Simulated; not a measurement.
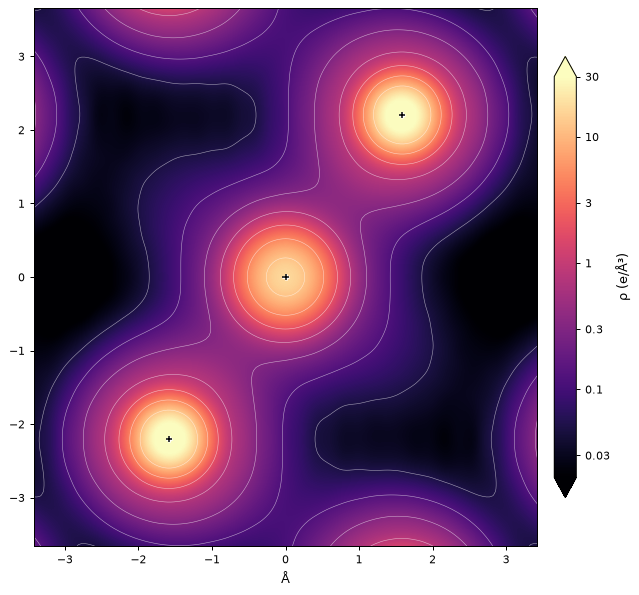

The valence electron density on a plane through atoms (crosses mark nuclei in the plane).

All numbers below come from DFT PBEsol, scalar-relativistic, plane waves, PAW.

Candidates:
A. Co, a = 2.46 Å, b = 2.46 Å, c = 3.97 Å, α = 90.00°, β = 90.00°, γ = 120.00°. Space group P6₃/mmc; a cell that goes back to a database of computed crystals (as listed there, or changed since), not necessarily the ambient phase; spin-polarised.
B. SnSe2, a = 3.82 Å, b = 3.82 Å, c = 6.15 Å, α = 90.00°, β = 90.00°, γ = 120.00°. Space group P-3m1.
C. TaN, a = 5.21 Å, b = 5.21 Å, c = 2.90 Å, α = 90.00°, β = 90.00°, γ = 120.00°. Space group P6/mmm.

> Which system is this?

Candidate B: SnSe2 on the (110) plane of the conventional cell, which holds Sn and Se. Sn–Se (2.72 Å): the density is about 0.39 e/Å³ at the midpoint.

Timing: 3 timed runs behind this (PBEsol cell relaxation; inputs of 2 to 6 atoms) took 72 s to 5.1 min of wall time each, on one thread of Arm Neoverse V1 or Intel Xeon at 2.5 GHz (Skylake/Cascade Lake). The hosts were shared with other jobs. The program was a development build.
